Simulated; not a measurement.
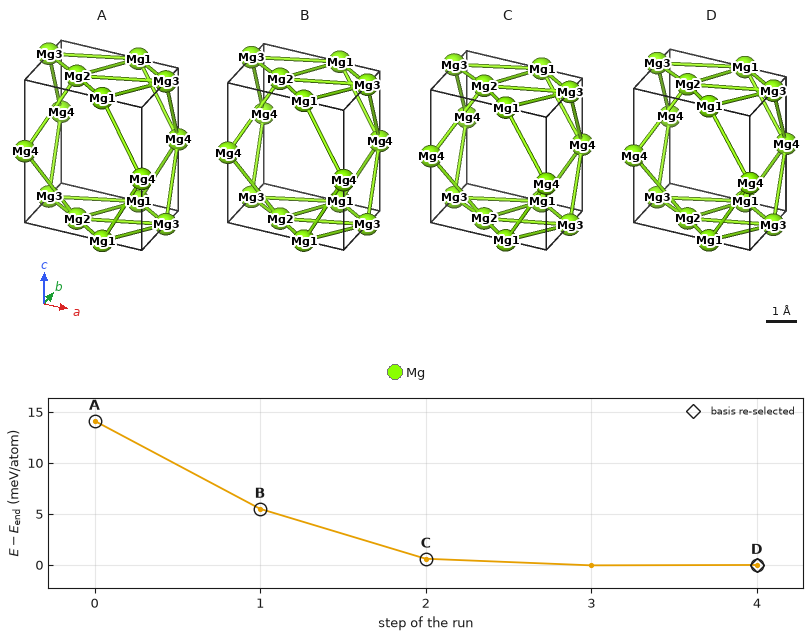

Frames of a relaxation of crystalline Mg (set up in P-62m) (coarse preliminary run), marked on the history of the run. A ball-and-stick model of the cell of the calculation, seen slightly off an axis.

Case: 2 of 2 Li taken out, relaxed.

These are results of DFT PBE, scalar-relativistic, plane waves, PAW, not measurements.

The input:
```yaml
crystal:
  lattice:
    - [5.4649133934, 0.0, 0.0]
    - [-2.7324566967, 4.7327538282, 0.0]
    - [0.0, 0.0, 5.029998781]
  atoms:
    - { symbol: Mg, position: [0.6611520145, 0.0, 0.0] }
    - { symbol: Mg, position: [0.3388479855, 0.3388479855, 0.0] }
    - { symbol: Mg, position: [0.0, 0.6611520145, 0.0] }
    - { symbol: Mg, position: [0.0, 0.0, 0.5] }
basis:
  ecutwfc: 420
kpoints:
  mp_grid: { grid: [6, 6, 4] }
hamiltonian:
  xc: pbe
scf:
  occupations: { method: gaussian, width: 0.1 }
output:
  forces: true
  stress: true
  eigenvalues: true
relax:
  adjacent_minimum: "off"
  f_tol: 0.0325
  max_steps: 70
  cell: { stress_tol: 0.24 }
```

Run as
```bash
dft run input.yaml --threads 2 --pin off --max-ram 5120MiB --backend cpu --events-out ev --progress --plain --runs-dir out
```

> Describe the path.

Over 3 accepted moves (4 points after the start) the energy falls by 14.1 meV per atom. Largest force component: 0.077 eV/Å at the start, 0.031 eV/Å at the end. The pressure goes from −1.13 to 0.00 GPa. The SCF was repeated once at an unchanged geometry on a basis and grid sized afresh for the cell, which shifted the energy by less than 0.05 meV per atom at most. The largest moves relative to the cell, 0.078 Å, are those of Mg1, Mg2 and Mg3. Mg2 goes along [1 1 0]. Cell: a = b 5.465 → 5.424 Å (−0.7 %), c 5.030 → 4.727 Å (−6.0 %). Volume −7.4 %. Some distances before and after: Mg1–Mg2 3.207 → 3.319 Å, Mg1–Mg2 (another image) 3.129 → 3.043 Å, Mg1–Mg4 3.123 → 3.043 Å. Among the angles between lasting bonds that change: Mg1–Mg4–Mg1 107.3° → 101.9°, Mg1–Mg4–Mg2 61.8° → 66.1°, Mg1–Mg4–Mg2 145.5° → 143.3°. The space group stays P-62m (No. 189). The run took 9.1 s on 2 threads of Intel(R) Xeon(R) Platinum 8488C (Sapphire Rapids), on a shared host, peak memory 0.46 GiB. Energy changes below include the shifts from bases selected anew. From step 0 to 1: Mg atoms move most (0.03 Å), volume −4.0 %, energy −8.6 meV per atom. From step 1 to 2: Mg atoms move most (0.04 Å), volume −5.4 %, energy −4.9 meV per atom. From step 2 to 4: volume +2.0 %, energy −0.6 meV per atom.

```csv
step,"E − E(0), meV/atom","largest force component, eV/Å","pressure, GPa","volume, Å³/atom",note
0,0.00,0.0774,-1.13,32.524,
1,-8.63,0.0339,-0.45,31.215,
2,-13.52,0.0174,0.45,29.525,
3,-14.17,0.0309,0.00,30.110,
4,-14.13,0.0309,0.00,30.110,"same geometry, new basis"
```
